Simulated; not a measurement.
# Geometry relaxation of Ca (part 1 of 2)

- system: Ca (P6₃/mmc, 4 atoms in the cell)
- method: DFT PBE, scalar-relativistic, plane waves, PAW, no spin polarisation

The structure derives from a Materials Project entry. It belongs to a series of runs on one base structure; here: biaxial strain in the a-b plane, c and atoms relaxed: +4.0 %. Figures and captions count atoms from 1; the log counts them from 0 in places.

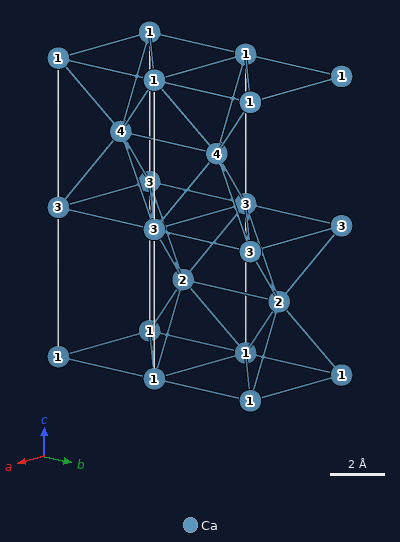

*The input geometry (ball-and-stick view of the cell of the calculation, repeated 1 × 2 × 1, seen at an oblique angle; atoms are numbered from 1 in the order of the input).*

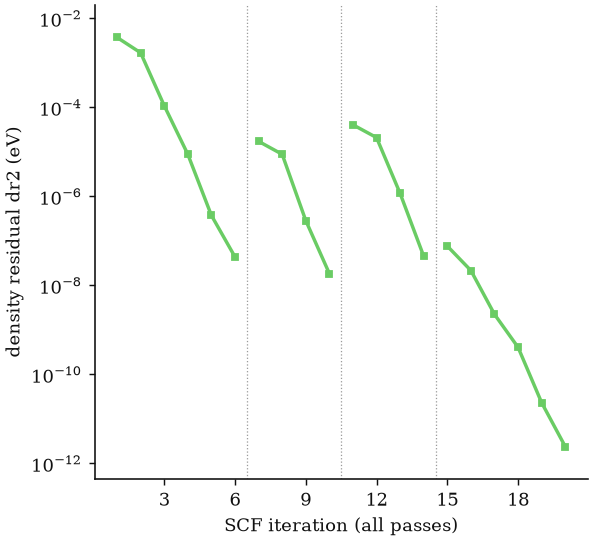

*Convergence of the self-consistent field: density residual dr2 against the SCF iteration. The dotted lines part the SCF passes of the relaxation: geometry steps, rejected trials and re-solves on a re-selected basis.*

The passes take 6, 4, 4 and 6 iterations.

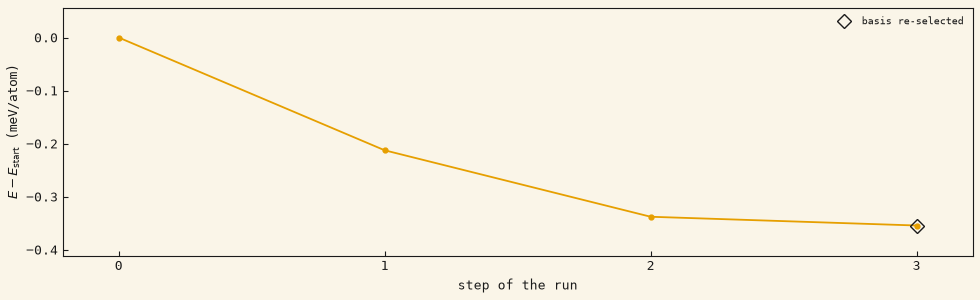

*Progress of the relaxation, step by step (the first geometry is step 0 here and step 1 in the log).*

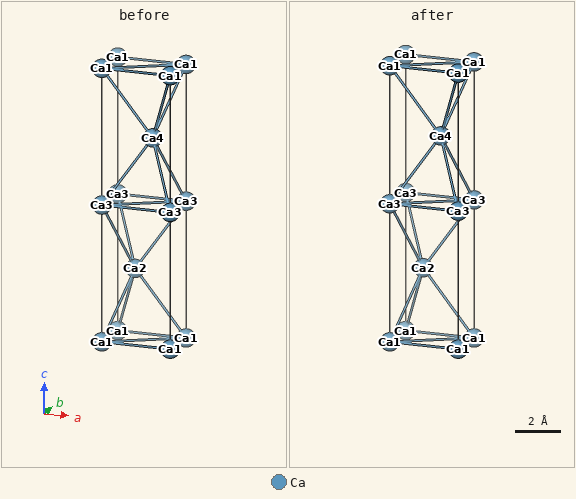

*Before (left) and after (right) the relaxation, at one scale (ball-and-stick view of the cell of the calculation, seen slightly off an axis).*

The atoms keep their places relative to the cell (all moves are under 0.005 Å). The drawn cell changes as follows: a = b stay at 4.058 Å, c 12.501 → 12.618 Å (+0.9 %); the volume changes by +0.9 %. Among the contacts that change: Ca1–Ca2 3.906 → 3.930 Å. The space group stays P6_3/mmc (No. 194). The energy falls by 0.3 meV per atom in 2 geometry steps. All forces vanish by symmetry, so only the cell relaxes. The pressure goes from −0.77 to −0.91 GPa. A last SCF at the same geometry on a re-selected plane-wave basis shifts the energy by next to nothing (0.0 meV per atom). (Atoms are counted from 1 in the order of the input.)

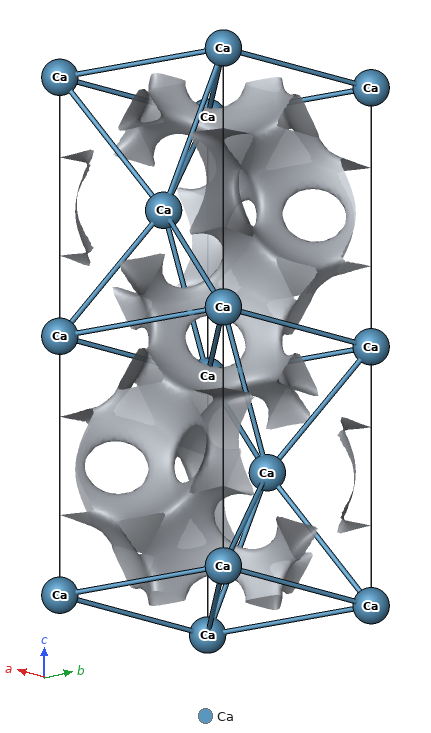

*Isosurface of the electron localisation function at 0.5 (grey), seen at an oblique angle. Core shells and regions of very low density are left out. Sticks mark near contacts. The outline is the cell set on symmetry axes.*

Along the contacts the grid gives the following. Ca–Ca (3.93 Å): the ELF is about 0.35 at the midpoint, as expected for metallic bonding. Ca–Ca (4.06 Å): the ELF is about 0.40 at the midpoint, as expected for metallic bonding. The fields are those of the smooth PAW valence density.

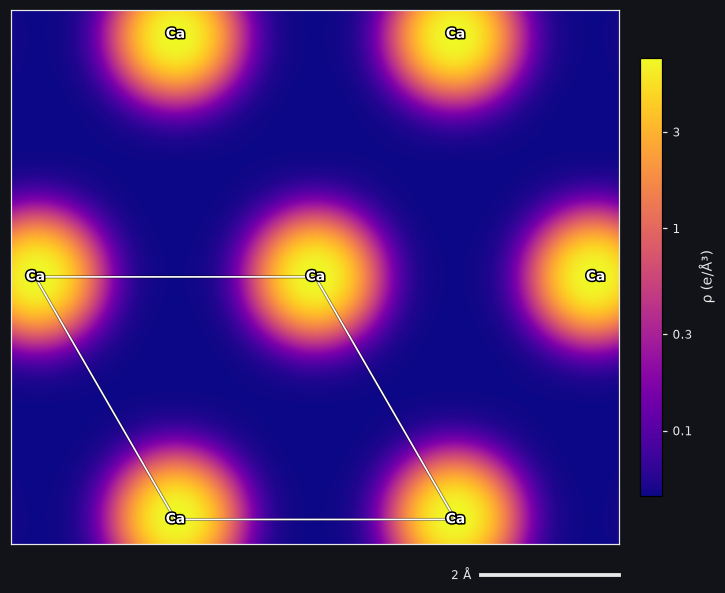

*Valence electron density on the (001) plane of the conventional cell.*

The section cuts through Ca sites. Ca–Ca (4.06 Å): ρ is about 0.05 e/Å³ halfway. Away from the nuclei the density in this plane falls to 0.05 e/Å³ at its lowest.

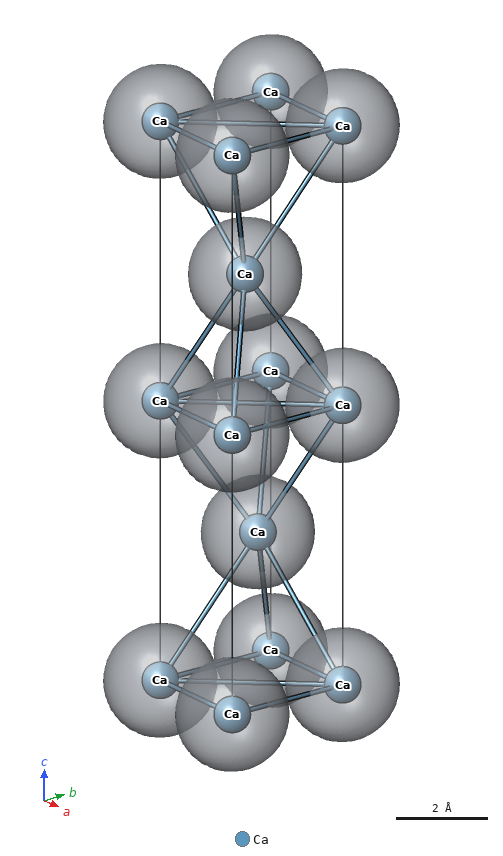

*Isosurface of the valence electron density at 0.1 e/Å³ (grey), seen slightly off an axis. Sticks mark near contacts. The outline is the cell set on symmetry axes.*

At this value the density breaks into separate islands; it holds about 80 % of the electrons treated as valence (semicore included). It is pinched off along the Ca–Ca (3.93 Å) and Ca–Ca (4.06 Å) contacts. On the grid the lowest density along these lines, outside the cores, is 0.05 e/Å³ (Ca–Ca, 3.93 Å) and 0.05 e/Å³ (Ca–Ca, 4.06 Å).

These pictures come from the run below.

Input
```yaml
crystal:
  lattice:
    - [4.0582948049, 0.0, 0.0]
    - [-2.0291474025, 3.5145863971, 0.0]
    - [0.0, 0.0, 12.5011520772]
  atoms:
    - { symbol: Ca, position: [0.0, 0.0, 0.0] }
    - { symbol: Ca, position: [0.3333333333, 0.6666666667, 0.25] }
    - { symbol: Ca, position: [0.0, 0.0, 0.5] }
    - { symbol: Ca, position: [0.6666666667, 0.3333333333, 0.75] }
basis:
  ecutwfc: 420
kpoints:
  mp_grid: { grid: [15, 15, 4] }
hamiltonian:
  xc: pbe
scf:
  occupations: { method: gaussian, width: 0.1 }
output:
  forces: true
  stress: true
  eigenvalues: true
  write_density: true
  write_potential: true
  elf: true
  volumetric_format: npy
relax:
  adjacent_minimum: "off"
  f_tol: 0.008
  max_steps: 40
  cell: { stress_tol: 0.015, fix: [a, b, gamma] }
```

Launch command:
```bash
dft run input.yaml --threads 1 --pin off --max-ram 2560MiB --backend cpu --events-out ev --progress --plain --runs-dir out
```

What the program printed
```
Engine: dft, aarch64-unknown-linux-gnu
Pseudopotentials: kind: paw
Pseudopotential: Ca, paw, valence charge 10, recommended cutoff 420 eV (normal), Ca.paw
Functional definition: PBE
  parameter kappa = 0.804
  parameter beta = 0.06672455060314922
  exchange = pbe_x(kappa = kappa, mu = beta*pi^2/3)
  correlation = pbe_c(beta = beta)
Crystal: 4 atoms, lattice volume = 178.307 Å³
Basis set: ecut = 420 eV, 3461 PW (Γ), exchange–correlation on 60×60×180 points (8 copies of the dense FFT grid, shifted against one another)
Bands: 24, of which v1, the nominal top of the filled ones, is band 20 counted from 1 (19 counted from 0)
Symmetry: 24 space group operations
Space group: P63/mmc (ITA 194), of the structure as read, at distance tolerance 5.6e-5 Å
k-points: 81 of 900
Non-local potential: Ca, projectors of the file, l = 0: 3, l = 1: 2, l = 2: 2
PAW form: soft (Blöchl's): semilocal exchange-correlation on the pseudo side does not see the compensation charge
PAW one-centre angular grid: Ca, 110 points (default); XC on 64 Gauss nodes
Initial density: superposition of atomic densities (neutral atoms: chi_scale 0, normalization atom), corrected by the library's trained network
Initial wavefunctions: pseudopotential atomic-orbital guess
Functional: x = pbe(κ = 0.804, μ = 0.2195149727645171), c = pbe(β = 0.06672455060314922)
SCF iter   1: F=—  HF=-7267.373454 eV  |F-HF|=—  |Δ(HF+E_count)|=         —  Δρ=1.04e-3  dr2=3.72e-3  ethr=1.77e-3  ⟨swp⟩=6.9  Hψ=9124  notcnv=0
preconditioner: auto → Kerker (q_TF=auto, 2.127 Å⁻¹)  [metal: Δε(μ)=0.007 eV  Ē_g=1.994 eV  σ=0.100 eV  W_gap=0.04  n_scr=38 (ndim 8)  ℏωp=7.9 eV  f_vac=0.000  D(μ)=6.05/eV (n_scr^D=50)]
SCF iter   2: F=—  HF=-7267.375072 eV  |F-HF|=—  |Δ(HF+E_count)|=   1.62e-3  Δρ=6.67e-4  dr2=1.68e-3  ethr=9.29e-6  ⟨swp⟩=2.8  Hψ=4058  notcnv=0
SCF iter   3: F=—  HF=-7267.374987 eV  |F-HF|=—  |Δ(HF+E_count)|=   8.54e-5  Δρ=1.55e-4  dr2=1.09e-4  ethr=4.19e-6  ⟨swp⟩=1.9  Hψ=2153  notcnv=0
SCF iter   4: F=—  HF=-7267.374951 eV  |F-HF|=—  |Δ(HF+E_count)|=   3.58e-5  Δρ=5.62e-5  dr2=8.81e-6  ethr=2.72e-7  ⟨swp⟩=2.0  Hψ=2258  notcnv=0
SCF iter   5: F=—  HF=-7267.375023 eV  |F-HF|=—  |Δ(HF+E_count)|=   7.16e-5  Δρ=1.05e-5  dr2=3.73e-7  ethr=2.20e-8  ⟨swp⟩=2.1  Hψ=2368  notcnv=0
SCF iter   6: F=-7267.375022 eV  HF=-7267.375022 eV  |F-HF|=4.95e-9  |Δ(HF+E_count)|=   2.26e-8  Δρ=3.75e-6  dr2=4.35e-8  ethr=2.50e-10  ⟨swp⟩=11.5  Hψ=13898  notcnv=0
SCF 1 converged in 6 iterations: F = -7267.375022 eV  dr2 = 4.35e-8
  greatest PAW one-centre occupation: 0.996 electrons in one spin orbital (limit 2), on the Ca atom at site 2 (counted from 0), in its partial waves of l = 0
relax step   1: F+E_penalty+E_count = -7267.37502247 eV  Δ(F+E_penalty+E_count) = +0.000e0 eV  max|allowed force component| = 2.631e-17 eV/Å  Δτ_max = 0.0000 Å  P = -0.772 GPa  Ω = 178.307 Å³  fix = [a, b, gamma]  reactions: a -1.293, b -1.293 GPa  (6 SCF iters, dr2 threshold 1.00e-7 eV, accepted)
Crystal: 4 atoms, lattice volume = 178.946 Å³
Basis set: ecut = 420 eV, 3509 PW (Γ), exchange–correlation on 60×60×180 points (8 copies of the dense FFT grid, shifted against one another)
Initial density: handed on by an earlier stage of this run
Initial wavefunctions: those handed on with the density
iter 1 solved again at ethr=2.21e-7 eV; its pass at ethr=3.10e-3 eV (dr2=8.82e-5 eV) is discarded
SCF iter   1: F=—  HF=-7267.375866 eV  |F-HF|=—  |Δ(HF+E_count)|=         —  Δρ=8.01e-5  dr2=1.72e-5  ethr=2.21e-7  ⟨swp⟩=3.3  Hψ=12389  notcnv=0
preconditioner: auto → Kerker (q_TF=auto, 2.125 Å⁻¹)  [metal: Δε(μ)=0.002 eV  Ē_g=1.990 eV  σ=0.100 eV  W_gap=0.01  n_scr=38 (ndim 8)  ℏωp=7.9 eV  f_vac=0.000  D(μ)=6.12/eV (n_scr^D=50)]
SCF iter   2: F=—  HF=-7267.375871 eV  |F-HF|=—  |Δ(HF+E_count)|=   4.67e-6  Δρ=5.61e-5  dr2=8.80e-6  ethr=4.29e-8  ⟨swp⟩=1.0  Hψ=1944  notcnv=0
SCF iter   3: F=—  HF=-7267.375872 eV  |F-HF|=—  |Δ(HF+E_count)|=   9.66e-7  Δρ=9.38e-6  dr2=2.86e-7  ethr=2.20e-8  ⟨swp⟩=2.7  Hψ=3148  notcnv=0
SCF iter   4: F=-7267.375872 eV  HF=-7267.375872 eV  |F-HF|=3.08e-9  |Δ(HF+E_count)|=   2.59e-8  Δρ=2.87e-6  dr2=1.84e-8  ethr=4.59e-10  ⟨swp⟩=8.7  Hψ=11486  notcnv=0
SCF 2 converged in 4 iterations: F = -7267.375872 eV  dr2 = 1.84e-8
relax step   2: F+E_penalty+E_count = -7267.37587170 eV  Δ(F+E_penalty+E_count) = -8.492e-4 eV  max|allowed force component| = 2.573e-17 eV/Å  Δτ_max = 0.0000 Å  P = -0.826 GPa  Ω = 178.946 Å³  energy of the carried Pulay correction = -2.447e-5 eV  fix = [a, b, gamma]  reactions: a -1.323, b -1.323 GPa  (4 SCF iters, dr2 threshold 1.84e-7 eV, accepted)
```

The PBE cell relaxation behind this (4 atoms in its input) took 62 s (wall time) on one thread of Arm Neoverse V2, with a peak memory of 0.56 GiB. The host was shared, so the time is rough. The program was a development build.
